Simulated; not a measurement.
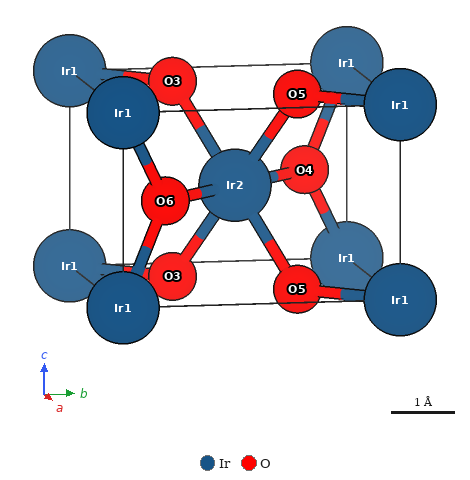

Figure 1. The structure (ball-and-stick view of the cell of the calculation, seen slightly off an axis; atoms are numbered from 1 in the order of the input). An atom can appear more than once, as a periodic image. Near neighbours in the periodic cell (some may lie outside the picture): Ir has 6 O at 1.98 Å; O has 3 Ir at 1.98 Å.

## IrO$_{2}$: single-point calculation

System: IrO$_{2}$ (P4₂/mnm, 6 atoms in the cell).
Method: DFT, PBEsol, all-electron PAW with datasets made for the crystal, scalar-relativistic, no spin polarisation.

The structure derives from an entry of the Crystallography Open Database. It belongs to a series of runs on one base structure; here: datasets made for the crystal in place of LAPW. Figures and captions count atoms from 1; the log counts them from 0 in places.

Input
```yaml
crystal:
  lattice:
    - [4.499, 0.0, 0.0]
    - [0.0, 4.499, 0.0]
    - [0.0, 0.0, 3.146]
  atoms:
    - { symbol: Ir, position: [0.0, 0.0, 0.0] }
    - { symbol: Ir, position: [0.5, 0.5, 0.5] }
    - { symbol: O, position: [0.311, 0.311, 0.0] }
    - { symbol: O, position: [0.189, 0.811, 0.5] }
    - { symbol: O, position: [0.689, 0.689, 0.0] }
    - { symbol: O, position: [0.811, 0.189, 0.5] }
kpoints:
  mp_grid: { grid: [8, 8, 11] }
  band_path:
    path:
      - [0.0, 0.0, 0.0]
      - [0.0, 0.5, 0.0]
      - [0.5, 0.5, 0.0]
      - [0.0, 0.0, 0.0]
      - [0.0, 0.0, 0.5]
      - [0.0, 0.5, 0.5]
      - [0.5, 0.5, 0.5]
      - [0.0, 0.0, 0.5]
      - [0.0, 0.5, 0.0]
    npoints: 8
scf:
  occupations: { method: fermi_dirac, width: 0.05 }
hamiltonian:
  xc: pbesol
  pseudopotentials: { kind: all_electron, datasets: crystal }
output:
  forces: true
  stress: true
  eigenvalues: true
  efg: { contact_densities: true }
```

Launch command:
```bash
dft run input.yaml --threads 2 --pin off --max-ram 8192MiB --backend cpu --events-out ev --progress --plain --runs-dir out
```

Log
```
hamiltonian.pseudopotentials.datasets: crystal makes datasets for this crystal and solves the spheres of its atoms anew in each pass: cutoff 480.0 eV, the density's 1920.0 eV; recipe 1102b08e55e9.33, for an error of 0.50 meV an atom under PBE, 3.0 meV for the cell; an energy difference from a run of another recipe may be off by several times the error for the cell, under r2SCAN by more, where some 0.1 meV an atom stays at smaller errors; O in spheres of 0.889 Å, 6 of its electrons in bands; Ir in spheres of 1.085 Å, 17 of its electrons in bands, 14 on its site; only band paths and densities of states list, in semicore columns, the levels of the semicore shells that are solved separately: 4f of Ir
band count auto-derived: 37 (N_el = 58.0; filled up to band 29; 35 by the electrons, moments and atoms)
Ir: output.efg is read without spin–orbit coupling, which moves field gradients at and beside such atoms by some per cent and up to a factor of two; PAW files take it under magnetization.noncollinear and magnetization.spin_orbit
Engine: dft, aarch64-unknown-linux-gnu
Pseudopotentials: kind: all_electron
Pseudopotential: Ir, paw, valence charge 31, recommended cutoff 480 eV (normal), crystal/all_electron/pbesol/scalar/gaussian/Ir, Koelling and Harmon's equation, gaussian nucleus
Pseudopotential: O, paw, valence charge 6, recommended cutoff 480 eV (normal), crystal/all_electron/pbesol/scalar/gaussian/O, Koelling and Harmon's equation, gaussian nucleus
Functional definition: PBEsol
  exchange = pbesol_x
  correlation = pbesol_c
Crystal: 6 atoms, lattice volume = 63.678 Å³
Basis set: ecut = 480 eV, 1511 PW (Γ), exchange–correlation on 72×72×48 points (8 copies of the dense FFT grid, shifted against one another)
Bands: 37, of which v1, the nominal top of the filled ones, is band 29 counted from 1 (28 counted from 0)
Symmetry: 16 space group operations
Space group: P42/mnm (ITA 136), of the structure as read, at distance tolerance 4.0e-5 Å
k-points: 90 of 704
Non-local potential: Ir, projectors of the file, l = 0: 2, l = 1: 2, l = 2: 1
Non-local potential: O, projectors of the file, l = 0: 1, l = 1: 2
PAW form: soft (Blöchl's): semilocal exchange-correlation on the pseudo side does not see the compensation charge
PAW one-centre angular grid: Ir, 590 points (default); XC on its mesh's 1739 points in the sphere
PAW one-centre angular grid: O, 110 points (default); XC on its mesh's 1905 points in the sphere
Initial density: superposition of atomic densities (neutral atoms: chi_scale 0, normalization atom)
Initial wavefunctions: pseudopotential atomic-orbital guess
Functional: x = pbesol(κ = 0.804, μ = 0.12345679012345678), c = pbesol(β = 0.046)
iter 1 solved again at ethr=5.21e-2 eV; its pass at ethr=1.00e-1 eV (dr2=3.02e1 eV) is discarded
SCF iter   1: F=—  HF=-977948.583109 eV  |F-HF|=—  |Δ(HF+E_count)|=         —  Δρ=2.21e-1  dr2=2.96e1  ethr=5.21e-2  ⟨swp⟩=2.1  Hψ=16754  notcnv=0
preconditioner: auto → Kerker (q_TF=auto, 2.686 Å⁻¹)  [metal: Δε(μ)=0.018 eV  Ē_g=13.604 eV  σ=0.050 eV  W_gap=0.09  n_scr=18 (ndim 8)  ℏωp=30.2 eV  f_vac=0.000  D(μ)=3.41/eV (n_scr^D=30)]
iter 2 solved again at ethr=2.43e-3 eV; its pass at ethr=5.10e-2 eV (dr2=1.41e0 eV) is discarded
SCF iter   2: F=—  HF=-977941.996103 eV  |F-HF|=—  |Δ(HF+E_count)|=    6.59e0  Δρ=6.47e-2  dr2=1.35e0  ethr=2.43e-3  ⟨swp⟩=3.3  Hψ=13822  notcnv=0  defer=9
SCF iter   3: F=—  HF=-977941.679856 eV  |F-HF|=—  |Δ(HF+E_count)|=   3.16e-1  Δρ=3.34e-2  dr2=2.19e-1  ethr=2.33e-3  ⟨swp⟩=3.3  Hψ=6958  notcnv=0  defer=4
SCF iter   4: F=—  HF=-977941.693895 eV  |F-HF|=—  |Δ(HF+E_count)|=   1.40e-2  Δρ=9.94e-3  dr2=2.31e-2  ethr=3.78e-4  ⟨swp⟩=4.1  Hψ=7323  notcnv=0  defer=12
SCF iter   5: F=—  HF=-977941.692045 eV  |F-HF|=—  |Δ(HF+E_count)|=   1.85e-3  Δρ=1.97e-3  dr2=3.13e-3  ethr=3.99e-5  ⟨swp⟩=3.3  Hψ=8215  notcnv=0  defer=11
SCF iter   6: F=—  HF=-977941.694152 eV  |F-HF|=—  |Δ(HF+E_count)|=   2.11e-3  Δρ=6.74e-4  dr2=2.32e-4  ethr=5.39e-6  ⟨swp⟩=2.3  Hψ=7254  notcnv=0  defer=3
SCF iter   7: F=—  HF=-977941.694174 eV  |F-HF|=—  |Δ(HF+E_count)|=   2.20e-5  Δρ=2.68e-4  dr2=5.62e-5  ethr=4.00e-7  ⟨swp⟩=3.0  Hψ=6295  notcnv=0  defer=1
SCF iter   8: F=—  HF=-977941.694192 eV  |F-HF|=—  |Δ(HF+E_count)|=   1.74e-5  Δρ=7.34e-5  dr2=5.09e-6  ethr=9.69e-8  ⟨swp⟩=2.2  Hψ=6028  notcnv=0  defer=1
SCF iter   9: F=—  HF=-977941.694194 eV  |F-HF|=—  |Δ(HF+E_count)|=   2.27e-6  Δρ=2.40e-5  dr2=3.90e-7  ethr=8.77e-9  ⟨swp⟩=3.0  Hψ=6970  notcnv=0  defer=1
SCF iter  10: F=-977941.694194 eV  HF=-977941.694194 eV  |F-HF|=6.40e-9  |Δ(HF+E_count)|=   3.55e-7  Δρ=6.72e-6  dr2=2.26e-8  ethr=6.72e-10  ⟨swp⟩=3.0  Hψ=6970  notcnv=0  defer=1
SCF 1 converged in 10 iterations: F = -977941.694199 eV  dr2 = 2.26e-8
  Residual-converged pass: ⟨swp⟩=3.5  Hψ=7540  notcnv=0  max |occ|·‖R‖ = 6.6e-6 eV (tolerance 6.7e-6 eV)  dr2=2.26e-8  dr2_onsite=1.61e-8  max |Δocc| = 6.1e-10
  greatest PAW one-centre occupation: 0.996 electrons in one spin orbital (limit 2), on the Ir atom at site 1 (counted from 0), in its partial waves of l = 0
```

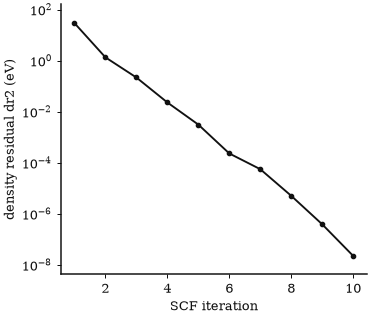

Figure 2. Convergence of the self-consistent field: density residual dr2 against the SCF iteration. The residual falls at every step.

```
NSCF: frozen V_eff on 65 k-points
SCF converged after 10 iterations
Free energy (F): -977941.694199 eV
Harris-Foulkes:  -977941.694199 eV  (|F-HF|=6.40e-9)
Internal energy: -977941.671025 eV  (E = F + TS)
E sigma→0 (E₀):  -977941.682612 eV
Entropy (-TS):   -0.023174 eV (-3.862 meV/atom)
Past the cutoff: the bands carry plane waves up to 1.75 times it, of which those up to 1.5 times it add -0.000240 eV an atom, each by itself; the spheres take 0.000140 eV an atom off the energy for waves past 1.75 times it
By the cutoff:   a pressure is off by up to 0.007 GPa (1.2 times the spheres' own share and the shells' term, over an atom's volume, and 0.004 GPa: a bound that held against runs at twice the plane waves)
Past the cutoffs: a stress includes 0.0034 GPa for waves and charges beyond them, in addition to the slope of what the spheres take
In the spheres:  the bands' charges fall short by 3.1e-7 e at most (sound up to 1e-3), those of shells solved beside the bands by 2.6e-8 e (sound up to 5e-4)
Fermi energy:    17.274062 eV
--- Per-component energies (eV) ---
  E_band       = -299.485801
  E_kinetic    = 1840.020574
  E_local      = -19624.433344  (includes V_loc(G=0)·N_el)
  E_nonlocal   = -18.985227
  E_hartree    = 9251.021618
  E_xc         = -692.288317
  E_vxc        = -882.519105  (∫ρ·V_xc dr)
  E_paw        = -999091.292230  (= ΣΔE_a)
  E_vpaw       = -45586.287106  (= ΣTr[D̂ρ^β])
  E_ewald      = -15076.378072
  E_smearing   = -0.023174  (= −TS)
  E_closure    = 45470.663973  (closes the sum)
  Σ components = -977941.694199   (vs F -977941.694199, Δ=0.00e0)
  The terms above E_closure are by the made datasets' own strengths, without shells solved beside the bands.
--- Forces (eV/Å), atoms counted from 1 ---
  atom   1  Ir     0.00000000    -0.00000000     0.00000000
  atom   2  Ir     0.00000000     0.00000000     0.00000000
  atom   3  O     -0.38993431    -0.38993431     0.00000000
  atom   4  O      0.38993431    -0.38993431     0.00000000
  atom   5  O      0.38993431     0.38993431     0.00000000
  atom   6  O     -0.38993431     0.38993431     0.00000000
  max |Σ_I F_I| component: 5.55e-17 eV/Å
--- Stress (GPa, compression-positive) ---
       -3.888751       0.000000       0.000000
        0.000000      -3.888751       0.000000
        0.000000       0.000000       2.265519
  P = ⅓ Tr σ = -1.8373 GPa (-18.373 kbar)
  It holds what live shells' own plane waves past their cutoff add
--- PAW observables at the nuclei: V_zz in 10²¹ V/m², potentials from the cell's mean, atoms counted from 1 ---
  atom   1  Ir V_zz =   -15.209644   η = 0.1634   by run symmetry: allowed
            electrostatic potential = -15780.131809 V   contact ρ = 11145651.874654 e/Å³
  atom   2  Ir V_zz =   -15.209644   η = 0.1634   by run symmetry: allowed
            electrostatic potential = -15780.131809 V   contact ρ = 11145651.874654 e/Å³
  atom   3  O  V_zz =    -9.356142   η = 0.1899   by run symmetry: allowed
            electrostatic potential = -628.407805 V   contact ρ = 2143.599492 e/Å³
  atom   4  O  V_zz =    -9.356142   η = 0.1899   by run symmetry: allowed
            electrostatic potential = -628.407805 V   contact ρ = 2143.599492 e/Å³
  atom   5  O  V_zz =    -9.356142   η = 0.1899   by run symmetry: allowed
            electrostatic potential = -628.407805 V   contact ρ = 2143.599492 e/Å³
  atom   6  O  V_zz =    -9.356142   η = 0.1899   by run symmetry: allowed
            electrostatic potential = -628.407805 V   contact ρ = 2143.599492 e/Å³
--- Band table (eV; the first three rows and the last of 90) ---
  k-point 0: bands = ["-76.1518", "-76.1501", "-33.0962", "-33.0962", "-33.0355", "-33.0197", "-32.8533", "-32.8533", "-4.0415", "-2.8255", "-1.6266", "-1.6266", "7.2601", "7.5086", "9.0528", "9.0528", "9.2657", "12.0101", "12.2441", "12.2441", "13.5472", "14.2590", "14.2590", "14.6479", "14.7492", "14.8119", "14.8119", "15.0676", "15.0985", "17.9968", "18.5287", "21.3154", "21.6308"]
  k-point 1: bands = ["-76.1515", "-76.1499", "-33.0954", "-33.0954", "-33.0448", "-33.0297", "-32.8521", "-32.8521", "-3.9555", "-2.7733", "-1.6794", "-1.6794", "7.3769", "7.5969", "9.1223", "9.1223", "9.3535", "11.6659", "12.3125", "12.3125", "13.0077", "13.7150", "13.7150", "14.8041", "14.9111", "15.0079", "15.1933", "15.3708", "15.3708", "18.2014", "18.4379", "21.3772", "21.3772"]
  k-point 2: bands = ["-76.1508", "-76.1494", "-33.0933", "-33.0933", "-33.0695", "-33.0564", "-32.8487", "-32.8487", "-3.7136", "-2.6388", "-1.8175", "-1.8175", "7.7141", "7.8427", "9.3137", "9.3137", "9.6143", "10.9093", "12.0959", "12.4517", "12.4517", "13.0699", "13.0699", "14.4279", "15.0123", "15.2998", "15.4396", "16.0940", "16.0940", "18.1770", "18.7053", "20.8375", "20.8375"]
  k-point 89: bands = ["-76.1480", "-76.1480", "-33.1452", "-33.1452", "-33.0872", "-33.0872", "-32.8384", "-32.8384", "-2.3979", "-2.3979", "-2.3418", "-2.3418", "8.8402", "8.8402", "9.2451", "9.2451", "9.7299", "9.7299", "11.5225", "11.5225", "12.9035", "12.9035", "13.8284", "13.8284", "15.4282", "15.4282", "15.9614", "15.9614", "16.8184", "16.8184", "19.6681", "19.6681", "20.3707"]
```

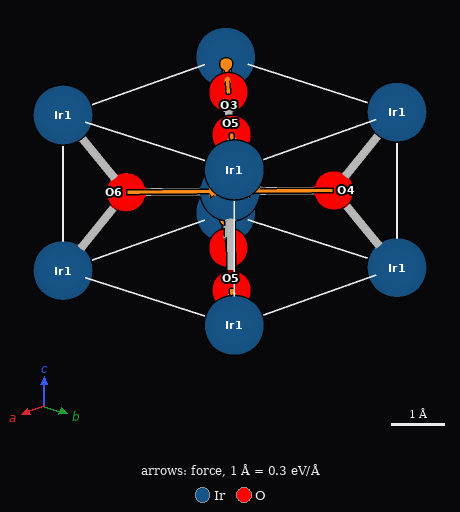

Figure 3. Forces on the atoms as orange arrows (ball-and-stick view of the cell of the calculation, seen at an oblique angle; atoms are numbered from 1 in the order of the input). The largest act on all 4 O atoms (0.55 eV/Å). The geometry is not a stationary point of this energy.

Summary

- outcome: converged
- space group (tolerance 0.01 Å): P4₂/mnm (136)
- electrons in bands (core shells apart): 58
- free energy: −977941.6942 eV
- Fermi energy: 17.274 eV
- pressure: −1.84 GPa
- field gradient V_zz (10²¹ V/m²): Ir −15.21, Ir −15.21, O −9.36, O −9.36, O −9.36, O −9.36
- largest force (length of the vector): 0.551 eV/Å
- hardware: 2 threads of Arm Neoverse V1, 24 GiB of memory available, shared host
- wall time: 1.9 min (CPU time 3.9 min)
- peak memory: 3.3 GiB

The program warns: the field gradients leave out spin–orbit coupling. Spin–orbit coupling is left out, which matters for Ir.
